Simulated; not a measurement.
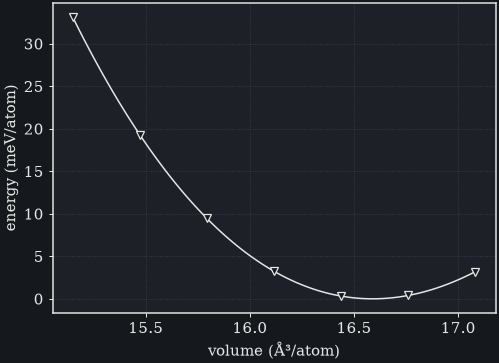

The plot gives the computed energy against volume for Al, space group Im-3m (No. 229).

Starting cell:
```cif
data_structure
_symmetry_space_group_name_H-M 'P 1'
_symmetry_Int_Tables_number 1
_cell_length_a 2.7561
_cell_length_b 2.7561
_cell_length_c 2.7561
_cell_angle_alpha 109.471
_cell_angle_beta 109.471
_cell_angle_gamma 109.471
_cell_volume 16.12
loop_
_atom_site_label
_atom_site_type_symbol
_atom_site_fract_x
_atom_site_fract_y
_atom_site_fract_z
_atom_site_occupancy
Al1 Al 0.00000 0.00000 0.00000 1
```

Computed with an electronic-structure code: plane-wave DFT, no spin polarisation; energies at scaled volumes of the given cell, shape and fractions fixed, counted from the fit's minimum, third-order Birch-Murnaghan fit. Level: PBEsol.

k mesh 12×12×12; occupations Fermi–Dirac; smearing width 0.05 eV; potentials built-in PAW; wave cutoff 420 eV; density cutoff 1680 eV.

From this curve and the settings, what does the calculation give for the pressure at the same points?

The pressure falls from 7.96 GPa at volume 15.15 Å³/atom to −2.03 GPa at 17.08 Å³/atom, and changes sign near 16.59 Å³/atom.

| volume (Å³/atom) | pressure (GPa) |
| --- | --- |
| 15.15 | 7.96 |
| 15.47 | 5.85 |
| 15.79 | 3.96 |
| 16.12 | 2.25 |
| 16.44 | 0.69 |
| 16.76 | −0.74 |
| 17.08 | −2.03 |

A run of the PBEsol equation of state behind this needed 8.3 s of wall time on one thread of Intel Xeon at 2.3 GHz. The host was shared with other jobs. The program was a development build.
